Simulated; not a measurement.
ZrBrN

Input file:

```
crystal:
  lattice:
    - [1.8206133162, 1.0511315882, 9.7793509832]
    - [-1.8206133162, 1.0511315882, 9.7793509832]
    - [0.0, -2.1022631764, 9.7793509832]
  atoms:
    - { symbol: Zr, position: [0.8776091125, 0.8776091125, 0.8776091125] }
    - { symbol: Zr, position: [0.1223908875, 0.1223908875, 0.1223908875] }
    - { symbol: Br, position: [0.6116302589, 0.6116302589, 0.6116302589] }
    - { symbol: Br, position: [0.3883697411, 0.3883697411, 0.3883697411] }
    - { symbol: "N", position: [0.8039226053, 0.8039226053, 0.8039226053] }
    - { symbol: "N", position: [0.1960773947, 0.1960773947, 0.1960773947] }
kpoints:
  mp_grid: { grid: [4, 4, 4] }
hamiltonian:
  xc: hse06
scf:
  occupations: { method: fixed }
  n_extra_bands: 5
output:
  forces: true
  stress: true
  eigenvalues: true
  write_density: true
  write_potential: true
  elf: true
  volumetric_format: npy
```

Run with:

```sh
dft run input.yaml --threads 4 --pin off --max-ram 4608MiB --backend cpu --events-out ev --progress --plain --runs-dir out
```

Below, planes, directions and counts refer to the conventional cell (a = 3.64 Å, b = 3.64 Å, c = 29.34 Å, α = 90.00°, β = 90.00°, γ = 120.00°).

Space group R-3m; a cell that goes back to a database of computed crystals (as listed there, or changed since), not necessarily the ambient phase; started from the database structure prototype, which need not be the ambient phase.

Computed with DFT, HSE06, plane waves, PAW.

Question: What will maps of the valence pseudo-density and electron localisation function show?

Answer: Zr–N (2.16 Å): the density is about 0.67 e/Å³ at the midpoint; the ELF peaks at about 0.85 in the valence shell of N, 0.6 Å from its nucleus, and drops to about 0.30 between the two atoms: no localised pair shows between them.

Question: Does the calculation make it a metal, or give it a gap?

Answer: It is gapped, with a Kohn–Sham gap of 3.0 eV at the computed k-points (the band edges may lie off the mesh, which would make the gap smaller).

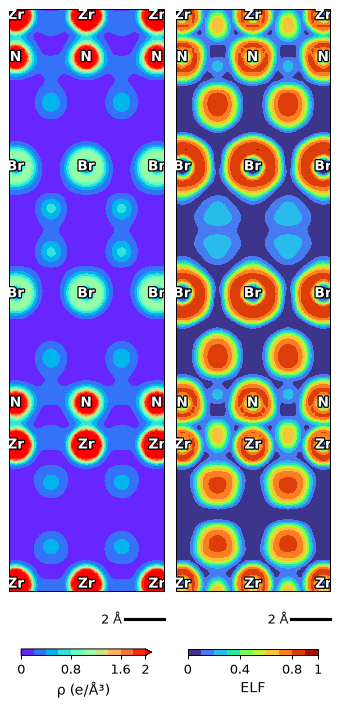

Computed valence pseudo-density and electron localisation function on the (010) plane of the conventional cell, in this order. 

Core electrons are frozen (PAW), and the valence fields are smoothed inside the atomic spheres.

Time and hardware: the HSE06 single point behind this (6 atoms in its input) took 52 s of wall time on 4 threads of Arm Neoverse N1, with a peak memory of 1.9 GiB. The host was shared with other jobs. The program was a development build.
